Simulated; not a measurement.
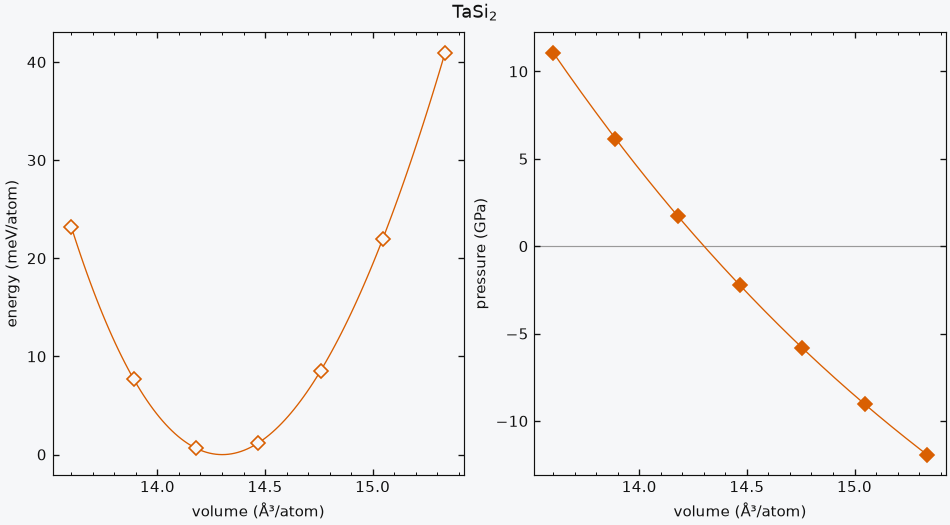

How it was computed, with an electronic-structure code: plane-wave DFT, no spin polarisation; energies at scaled volumes of the given cell, shape and fractions fixed, counted from the fit's minimum, third-order Birch-Murnaghan fit. Level: PBEsol.

- k mesh: 7×7×4
- occupations: Fermi–Dirac
- smearing width: 0.05 eV
- potentials: built-in PAW
- wave cutoff: 420 eV
- density cutoff: 1680 eV

Structure:
```cif
data_structure
_symmetry_space_group_name_H-M 'P 1'
_symmetry_Int_Tables_number 1
_cell_length_a 4.7839
_cell_length_b 4.7839
_cell_length_c 6.5700
_cell_angle_alpha 90.000
_cell_angle_beta 90.000
_cell_angle_gamma 120.000
_cell_volume 130.21
loop_
_atom_site_label
_atom_site_type_symbol
_atom_site_fract_x
_atom_site_fract_y
_atom_site_fract_z
_atom_site_occupancy
Ta1 Ta 0.00000 0.50000 0.33333 1
Ta2 Ta 0.50000 0.50000 0.66667 1
Ta3 Ta 0.50000 0.00000 0.00000 1
Si1 Si 0.31794 0.15897 0.33333 1
Si2 Si 0.15897 0.84103 0.66667 1
Si3 Si 0.84103 0.68206 0.00000 1
Si4 Si 0.68206 0.84103 0.33333 1
Si5 Si 0.84103 0.15897 0.66667 1
Si6 Si 0.15897 0.31794 0.00000 1
```

Figure. Energy and pressure against volume for TaSi₂, space group P6_422 (No. 181).

A third-order Birch–Murnaghan fit gives V0 = 14.30 Å³/atom, B0 = 198 GPa and B′ = 4.3. The energy is 23.20 meV/atom at volume 13.60 Å³/atom and 40.95 meV/atom at 15.34 Å³/atom; the lowest computed point is at volume 14.18 Å³/atom (0.66 meV/atom). The pressure falls from 11.08 GPa at volume 13.60 Å³/atom to −11.92 GPa at 15.34 Å³/atom, and changes sign near 14.31 Å³/atom.

Limits of the calculation: the atomic fractions, and in a volume scan the shape, are frozen while scaling, which makes layered, chain and framework solids too stiff.

Cost: the PBEsol equation of state behind this (9 atoms in its input) took 7.9 s on 4 threads of AMD EPYC 9R45 (Zen 5). The host was shared, and the program was a development build.
